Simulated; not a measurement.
Consider Fe7Co.

Space group Im-3m; spin-polarised. Net moment 18.4 μB in the 8-atom cell of the calculation; other magnetic orders weren't tried. The cell comes from a database of computed structures, not from a measurement.

Input

```
crystal:
  lattice:
    - [-2.843091375, 2.843091375, 2.843091375]
    - [2.843091375, -2.843091375, 2.843091375]
    - [2.843091375, 2.843091375, -2.843091375]
  atoms:
    - { symbol: Fe, position: [0.0, 0.5, 0.5], spin: 4.0 }
    - { symbol: Fe, position: [0.5, 0.5, 0.0], spin: 4.0 }
    - { symbol: Fe, position: [0.5, 0.0, 0.5], spin: 4.0 }
    - { symbol: Fe, position: [0.0, 0.0, 0.5], spin: 4.0 }
    - { symbol: Fe, position: [0.0, 0.5, 0.0], spin: 4.0 }
    - { symbol: Fe, position: [0.5, 0.0, 0.0], spin: 4.0 }
    - { symbol: Fe, position: [0.5, 0.5, 0.5], spin: 4.0 }
    - { symbol: Co, position: [0.0, 0.0, 0.0], spin: 3.0 }
magnetization:
  spin_polarized: true
basis:
  ecutwfc: 500
  fft_grid_basis: typed
kpoints:
  mp_grid: { grid: [8, 8, 8] }
hamiltonian:
  xc: pbe
  pseudopotentials: { kind: paw }
scf:
  occupations: { method: gaussian, width: 0.05 }
output:
  forces: true
  stress: true
  eigenvalues: true
  bader: true
  write_density: true
  volumetric_format: npy
  populations: true
  elf: true
```

Launched as:

```sh
dft run input.yaml --threads 2 --pin off --max-ram 4096MiB --backend cpu --events-out ev --progress --plain --runs-dir out
```

The picture shows the conventional cell (a = 5.69 Å, b = 5.69 Å, c = 5.69 Å, α = 90.00°, β = 90.00°, γ = 90.00°).

The calculation used DFT PBE, scalar-relativistic, plane waves, PAW.

### Predict the deformation density (crystal less neutral atoms): where will charge gather?

Fe–Fe (2.46 Å): Δρ is +0.02 e/Å³ at the midpoint. Co–Fe (2.46 Å): Δρ is +0.017 e/Å³ at the midpoint. Over the whole cell, outside the masked cores, the largest gain, 0.03 e/Å³, lies 0.9 Å from a cobalt nucleus and 1.5 Å from an iron one, and the largest loss lies at the edge of the masked core of Co. In all about 0.10 e an atom is rearranged against the free atoms. Bader charges: Fe −0.01 to +0.06 and Co −0.19 e. Among metals such charges hang on how the charge between the atoms is shared out.

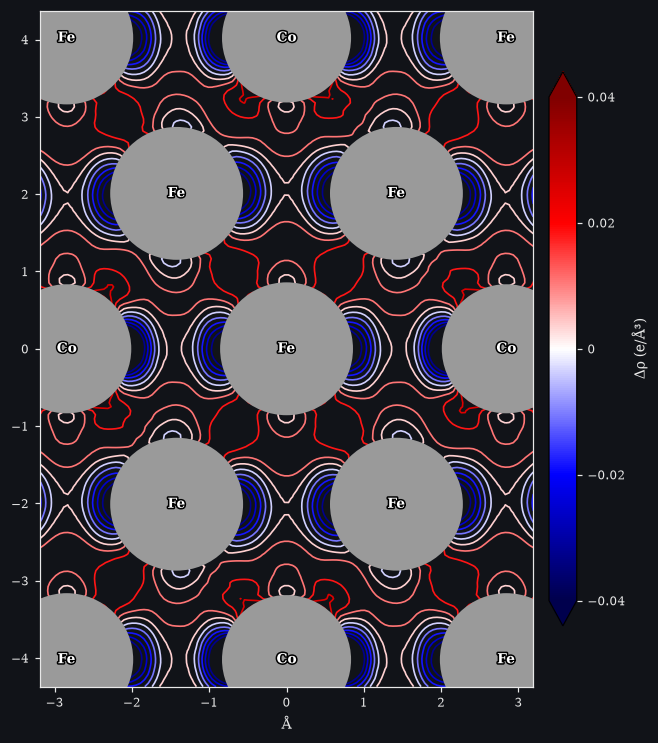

Computed deformation density: a map on the (101̄) plane of the conventional cell, with grey discs over the atomic cores.

Cores are masked to 0.9 Å (Fe) and 0.8 Å (Co).

Core electrons are frozen (PAW), so the fields are smoothed inside the atomic spheres.

The run behind this (8 atoms in its input) took 2.5 min of wall time on 2 threads of Arm Neoverse N1, with a peak memory of 0.8 GiB. The host was shared, so the time is rough. The program was a development build.
